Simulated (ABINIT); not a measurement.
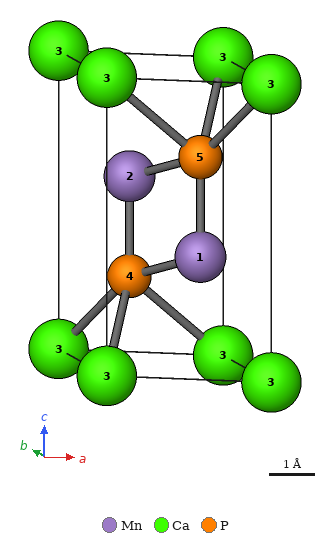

**Figure 1.** The structure (ball-and-stick view of the cell of the calculation, seen slightly off an axis; atoms are numbered from 1 in the order of the input). Near neighbours in the crystal (not all of them lie inside the picture): Mn has 4 P at 2.27 to 2.30 Å; Ca has 6 P at 2.91 Å; P has 3 Ca at 2.91 Å and 4 Mn at 2.27 to 2.30 Å.

Hubbard response calculation of CaMn2P2 (part 1 of 3)

The run: hubbard response calculation of CaMn2P2 (5 atoms in the cell). Method and program: Kohn-Sham DFT of a periodic cell, PBE, DFT+U, unnamed-code PAW PBE default generated set, frozen core, spin-polarised (ABINIT 10.8.3).

The structure derives from a Materials Project entry.

What the program printed
```
.Version 10.8.3 of ABINIT
 DATASET    1 : space group P1 (#  1); Bravais aP (primitive triclinic)
================================================================================
 Values of the parameters that define the memory need for DATASET  1.
     intxc =       0    ionmov =       0      iscf =      17    lmnmax =      31
     lnmax =       9     mgfft =      45  mpssoang =       4    mqgrid =    3053
     natom =       5  nloc_mem =       2    nspden =       2   nspinor =       1
    nsppol =       2      nsym =       1    n1xccc =       1    ntypat =       3
    occopt =       3   xclevel =       2
       mpw =        1440          nfft =       32805          nkpt =          20
 PAW method is used; the additional fine FFT grid is defined by:
   mgfftf=        64    nfftf =     82944
================================================================================
================================================================================

 DATASET    2 : space group P1 (#  1); Bravais aP (primitive triclinic)
================================================================================
 Values of the parameters that define the memory need for DATASET  2.
     intxc =       0    ionmov =       0      iscf =      17    lmnmax =      31
     lnmax =       9     mgfft =      45  mpssoang =       4    mqgrid =    3053
     natom =       5  nloc_mem =       2    nspden =       2   nspinor =       1
    nsppol =       2      nsym =       1    n1xccc =       1    ntypat =       3
    occopt =       3   xclevel =       2
       mpw =        1440          nfft =       32805          nkpt =          20
 PAW method is used; the additional fine FFT grid is defined by:
   mgfftf=        64    nfftf =     82944
================================================================================
================================================================================

--------------------------------------------------------------------------------
------------- Echo of variables that govern the present computation ------------
--------------------------------------------------------------------------------
 -outvars: echo values of preprocessed input variables --------
            acell      7.1706692046E+00  7.1706692046E+00  1.2815638816E+01 Bohr
              amu      5.49380500E+01  4.00780000E+01  3.09737620E+01
         atvshift1      -0.00367   -0.00367   -0.00367   -0.00367   -0.00367
                        -0.00367   -0.00367   -0.00367   -0.00367   -0.00367
                         0.00000    0.00000    0.00000    0.00000    0.00000
                         0.00000    0.00000    0.00000    0.00000    0.00000
                         0.00000    0.00000    0.00000    0.00000    0.00000
                         0.00000    0.00000    0.00000    0.00000    0.00000
                         0.00000    0.00000    0.00000    0.00000    0.00000
                         0.00000    0.00000    0.00000    0.00000    0.00000
                         0.00000    0.00000    0.00000    0.00000    0.00000
                         0.00000    0.00000    0.00000    0.00000    0.00000
         atvshift2       0.00367    0.00367    0.00367    0.00367    0.00367
                         0.00367    0.00367    0.00367    0.00367    0.00367
                         0.00000    0.00000    0.00000    0.00000    0.00000
                         0.00000    0.00000    0.00000    0.00000    0.00000
                         0.00000    0.00000    0.00000    0.00000    0.00000
                         0.00000    0.00000    0.00000    0.00000    0.00000
                         0.00000    0.00000    0.00000    0.00000    0.00000
                         0.00000    0.00000    0.00000    0.00000    0.00000
                         0.00000    0.00000    0.00000    0.00000    0.00000
                         0.00000    0.00000    0.00000    0.00000    0.00000
           diemix      4.50000000E-01
        dmatpuopt           3
             ecut      1.40000000E+01 Hartree
           irdwfk           1
              ixc          11
           jdtset        1    2
           kptopt           2
         kptrlatt        4    0    0      0    4    0      0    0    2
          kptrlen      2.56312776E+01
            lpawu           2      -1      -1
         macro_uj        1
            natom           5
            nband          32
        natvshift        5
           ndtset           2
            ngfft          27      27      45
          ngfftdg          36      36      64
             nkpt          20
           nspden           2
           nsppol           2
            nstep         120
             nsym           1
           ntypat           3
           occopt           3
        pawecutdg      2.80000000E+01 Hartree
          pawovlp      3.0000000000E+01
           pawujv1    -3.6749322176E-03 Hartree
           pawujv2     3.6749322176E-03 Hartree
         pawxcdev           0
           prtden           0
        prtebands           0
           prteig           0
            prtwf           0
            rprim      1.0000000000E+00  0.0000000000E+00  0.0000000000E+00
                      -5.0000000000E-01  8.6602540380E-01  0.0000000000E+00
                       0.0000000000E+00  0.0000000000E+00  1.0000000000E+00
          spgroup           1
           spinat      0.0000000000E+00  0.0000000000E+00  4.0000000000E+00
                       0.0000000000E+00  0.0000000000E+00  4.0000000000E+00
                       0.0000000000E+00  0.0000000000E+00  0.0000000000E+00
                       0.0000000000E+00  0.0000000000E+00  0.0000000000E+00
                       0.0000000000E+00  0.0000000000E+00  0.0000000000E+00
           tolvrs      1.00000000E-09
           tsmear      1.83746611E-03 Hartree
            typat      1  1  2  3  3
            upawu      7.34986444E-02  0.00000000E+00  0.00000000E+00 Hartree
          usepawu           1
           useylm           1
           xangst      1.8972773637E+00  1.0953935967E+00  2.5997815624E+00
                       3.2482383964E-17  2.1907871934E+00  4.1819624376E+00
                       0.0000000000E+00  0.0000000000E+00  0.0000000000E+00
                       3.2482383964E-17  2.1907871934E+00  1.9124178993E+00
                       1.8972773637E+00  1.0953935967E+00  4.8693261007E+00
            xcart      3.5853346023E+00  2.0699938978E+00  4.9128751401E+00
                       6.1382809609E-17  4.1399877956E+00  7.9027636759E+00
                       0.0000000000E+00  0.0000000000E+00  0.0000000000E+00
                       6.1382809609E-17  4.1399877956E+00  3.6139460679E+00
                       3.5853346023E+00  2.0699938978E+00  9.2016927481E+00
             xred      6.6666666667E-01  3.3333333333E-01  3.8335000000E-01
                       3.3333333333E-01  6.6666666667E-01  6.1665000000E-01
                       0.0000000000E+00  0.0000000000E+00  0.0000000000E+00
                       3.3333333333E-01  6.6666666667E-01  2.8199500000E-01
                       6.6666666667E-01  3.3333333333E-01  7.1800500000E-01
            znucl       25.00000   20.00000   15.00000

================================================================================

 chkinp: Checking input parameters for consistency, jdtset=   1.

 chkinp: Checking input parameters for consistency, jdtset=   2.

================================================================================
== DATASET  1 ==================================================================

--- !DatasetInfo
iteration_state: {dtset: 1, }
dimensions: {natom: 5, nkpt: 20, mband: 32, nsppol: 2, nspinor: 1, nspden: 2, mpw: 1440, }
cutoff_energies: {ecut:  14.0, pawecutdg:  28.0, }
electrons: {nelect:   5.00000000E+01, charge:   0.00000000E+00, occopt:   3.00000000E+00, tsmear:   1.83746611E-03, }
meta: {optdriver: 0, ionmov: 0, optcell: 0, iscf: 17, paral_kgb: 0, }
...

 Exchange-correlation functional for the present dataset will be:
  GGA: Perdew-Burke-Ernzerhof functional - ixc=11
  J.P.Perdew, K.Burke, M.Ernzerhof, PRL 77, 3865 (1996)

 Real(R)+Recip(G) space primitive vectors, cartesian coordinates (Bohr,Bohr^-1):
 R(1)=  7.1706692  0.0000000  0.0000000  G(1)=  0.1394570  0.0805155  0.0000000
 R(2)= -3.5853346  6.2099817  0.0000000  G(2)=  0.0000000  0.1610311  0.0000000
 R(3)=  0.0000000  0.0000000 12.8156388  G(3)=  0.0000000  0.0000000  0.0780297
 Unit cell volume ucvol=  5.7067687E+02 bohr^3
 Angles (23,13,12)=  9.00000000E+01  9.00000000E+01  1.20000000E+02 degrees

 Coarse grid specifications (used for wave-functions):

 getcut: wavevector=  0.0000  0.0000  0.0000  ngfft=  27  27  45
         ecut(hartree)=     14.000   => boxcut(ratio)=   2.03837

 Fine grid specifications (used for densities):

 getcut: wavevector=  0.0000  0.0000  0.0000  ngfft=  36  36  64
         ecut(hartree)=     28.000   => boxcut(ratio)=   2.09650

--- Pseudopotential description ------------------------------------------------
- pspini: atom type   1  psp file is ./Mn.GGA_PBE-dft.xml
 Pseudopotential format is: paw10
 basis_size (lnmax)=  9 (lmn_size= 31), orbitals=   0   0   0   1   1   2   2   2   3
 Spheres core radius: rc_sph= 2.63805767
 Shapefunction is NUMERIC type: directly read from atomic data file
 Radius for shape functions =  2.63805767
 Compensation charge density is not taken into account in XC energy/potential

- pspini: atom type   2  psp file is ./Ca.GGA_PBE-dft.xml
 Pseudopotential format is: paw10
 basis_size (lnmax)=  7 (lmn_size= 19), orbitals=   0   0   0   1   1   2   2
 Spheres core radius: rc_sph= 2.63805767
 Shapefunction is NUMERIC type: directly read from atomic data file
 Radius for shape functions =  2.63805767
 Compensation charge density is not taken into account in XC energy/potential

- pspini: atom type   3  psp file is ./P.GGA_PBE-dft.xml
 Pseudopotential format is: paw10
 basis_size (lnmax)=  6 (lmn_size= 18), orbitals=   0   0   1   1   2   2
 Spheres core radius: rc_sph= 2.62860904
 Shapefunction is NUMERIC type: directly read from atomic data file
 Radius for shape functions =  2.62860904
 Compensation charge density is not taken into account in XC energy/potential

   4.36089708E+03                                ecore*ucvol(ha*bohr**3)
--------------------------------------------------------------------------------

-inwffil : will read wavefunctions from disk file runi_DS1_WFK

 ******************************************
 DFT+U Method used: FLL
 ******************************************

================================================================================

--- !BeginCycle
iteration_state: {dtset: 1, }
solver: {iscf: 17, nstep: 120, nline: 4, wfoptalg: 10, }
tolerances: {tolvrs: 1.00E-09, }
...

     iter   Etot(hartree)      deltaE(h)  residm     nres2   difmagsph maxmagsph
 ETOT  1  -260.02484812227    -2.600E+02 1.494E-04 7.338E-02 2.970E+00 2.970E+00
 ETOT  2  -260.02547431540    -6.262E-04 1.484E-04 6.880E-01 6.081E-02 2.972E+00
 ETOT  3  -260.02468852382     7.858E-04 2.635E-04 1.172E-02 4.997E-02 2.959E+00
 ETOT  4  -260.02474676683    -5.824E-05 1.305E-04 1.177E-03 3.815E-03 2.955E+00
 ETOT  5  -260.02474848529    -1.718E-06 2.944E-04 2.991E-03 6.231E-03 2.949E+00
 ETOT  6  -260.02474915176    -6.665E-07 9.056E-05 2.879E-04 8.503E-03 2.949E+00
 ETOT  7  -260.02474951966    -3.679E-07 3.670E-04 1.972E-04 2.728E-03 2.948E+00
 ETOT  8  -260.02475053416    -1.014E-06 1.170E-04 6.080E-05 1.039E-02 2.946E+00
 ETOT  9  -260.02475127400    -7.398E-07 5.130E-04 4.406E-05 1.805E-03 2.946E+00
 ETOT 10  -260.02475184515    -5.711E-07 1.502E-04 3.141E-05 2.556E-03 2.945E+00
 ETOT 11  -260.02475234859    -5.034E-07 6.363E-04 3.913E-05 1.583E-03 2.945E+00
 ETOT 12  -260.02475261821    -2.696E-07 1.725E-04 1.719E-05 1.059E-03 2.945E+00
 ETOT 13  -260.02475319324    -5.750E-07 7.063E-04 4.474E-06 2.184E-03 2.945E+00
 ETOT 14  -260.02475319257     6.697E-10 1.734E-04 4.112E-06 1.399E-04 2.945E+00
 ETOT 15  -260.02475334539    -1.528E-07 6.829E-04 1.657E-06 3.741E-04 2.945E+00
 ETOT 16  -260.02475342300    -7.761E-08 1.550E-04 5.379E-07 3.968E-04 2.945E+00
 ETOT 17  -260.02475345867    -3.566E-08 5.933E-04 7.505E-07 2.281E-04 2.945E+00
 ETOT 18  -260.02475346001    -1.344E-09 1.249E-04 8.148E-08 2.770E-04 2.945E+00
 ETOT 19  -260.02475345996     4.991E-11 4.723E-04 7.030E-08 3.647E-05 2.945E+00
 ETOT 20  -260.02475346070    -7.417E-10 9.359E-05 6.594E-08 2.034E-05 2.945E+00
 ETOT 21  -260.02475346174    -1.036E-09 3.541E-04 1.683E-08 8.101E-05 2.945E+00
 ETOT 22  -260.02475346211    -3.723E-10 8.302E-05 1.287E-08 5.565E-05 2.945E+00
 ETOT 23  -260.02475346240    -2.893E-10 2.541E-04 3.746E-09 7.802E-05 2.945E+00
 ETOT 24  -260.02475346244    -3.968E-11 8.484E-05 1.613E-09 9.765E-06 2.945E+00
 ETOT 25  -260.02475346247    -2.535E-11 1.767E-04 9.425E-10 1.158E-05 2.945E+00

 At SCF step   25       nres2   =  9.42E-10 < tolvrs=  1.00E-09 =>converged.

 Cartesian components of stress tensor (hartree/bohr^3)
  sigma(1 1)= -2.47023154E-04  sigma(3 2)= -1.35395846E-11
  sigma(2 2)= -2.47023212E-04  sigma(3 1)= -7.45999336E-12
  sigma(3 3)= -2.24737796E-04  sigma(2 1)=  1.21595956E-11

--- !ResultsGS
iteration_state: {dtset: 1, }
comment   : Summary of ground state results
lattice_vectors:
- [  7.1706692,   0.0000000,   0.0000000, ]
- [ -3.5853346,   6.2099817,   0.0000000, ]
- [  0.0000000,   0.0000000,  12.8156388, ]
lattice_lengths: [   7.17067,    7.17067,   12.81564, ]
lattice_angles: [ 90.000,  90.000, 120.000, ] # degrees, (23, 13, 12)
lattice_volume:   5.7067687E+02
convergence: {deltae: -2.535E-11, res2:  9.425E-10, residm:  1.767E-04, diffor: null, }
etotal    :  -2.60024753E+02
entropy   :   0.00000000E+00
fermie    :   2.58996623E-01
cartesian_stress_tensor: # hartree/bohr^3
- [ -2.47023154E-04,   1.21595956E-11,  -7.45999336E-12, ]
- [  1.21595956E-11,  -2.47023212E-04,  -1.35395846E-11, ]
- [ -7.45999336E-12,  -1.35395846E-11,  -2.24737796E-04, ]
pressure_GPa:   7.0491E+00
xred      :
- [  6.6667E-01,   3.3333E-01,   3.8335E-01, Mn]
- [  3.3333E-01,   6.6667E-01,   6.1665E-01, Mn]
- [  0.0000E+00,   0.0000E+00,   0.0000E+00, Ca]
- [  3.3333E-01,   6.6667E-01,   2.8199E-01,  P]
- [  6.6667E-01,   3.3333E-01,   7.1800E-01,  P]
cartesian_forces: # hartree/bohr
- [ -1.17898269E-08,   3.48060967E-08,  -7.07422729E-03, ]
- [ -3.92902905E-08,  -6.43062899E-08,   6.86089811E-03, ]
- [  3.66884086E-08,   3.44737924E-09,   2.39062957E-04, ]
- [  6.70328116E-09,  -2.15516926E-09,  -1.81510245E-02, ]
- [  7.68842768E-09,   2.82079832E-08,   1.81252908E-02, ]
force_length_stats: {min:   2.39062960E-04, max:   1.81510245E-02, mean:   1.00901007E-02, }
...

 Integrated electronic and magnetization densities in atomic spheres:
```

The ABINIT run behind this (5 atoms in its input) took 12 min (wall time) on one thread of Arm Neoverse V2. The host was shared, so the time is rough.
